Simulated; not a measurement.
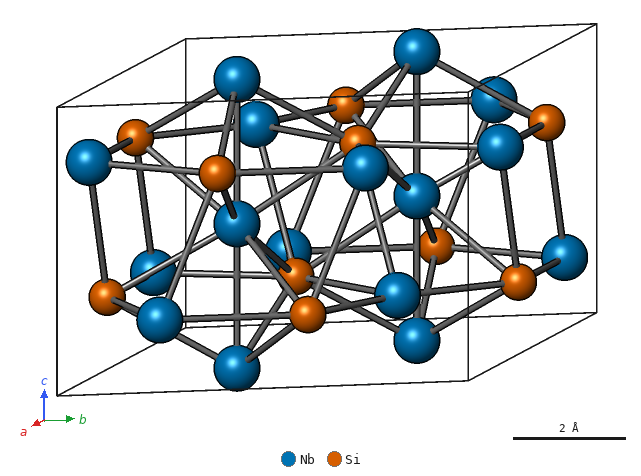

An orthographic ball-and-stick view of the structure, slightly off an axis. The lines enclose the conventional unit cell; boundary atoms appear with their images.

Cell dimensions are a = 7.54 Å, b = 7.54 Å, c = 5.25 Å, α = 90.00°, β = 90.00°, γ = 120.00°.

The bonds drawn are Nb–Nb up to 3.02 Å, Nb–Si up to 3.25 Å (cut-off distances).

The composition is Nb5Si3.

Space group?

P6_3/mcm (No. 193), with Nb on 6g, Nb on 4d and Si on 6g.

What is the topology of the bonding, in broad terms?

The bonds build a three-dimensional framework.

It goes back to a structure as deposited in the Crystallography Open Database. Earlier steps of the study may have refined or changed the cell and positions. The program was used for an electronic-structure calculation on it.

Run time: the PBE single point behind this (16 atoms in its input) took 16 s (wall time) on one thread of Arm Neoverse V1, with a peak memory of 0.58 GiB. The host was shared with other jobs. The program was a development build.
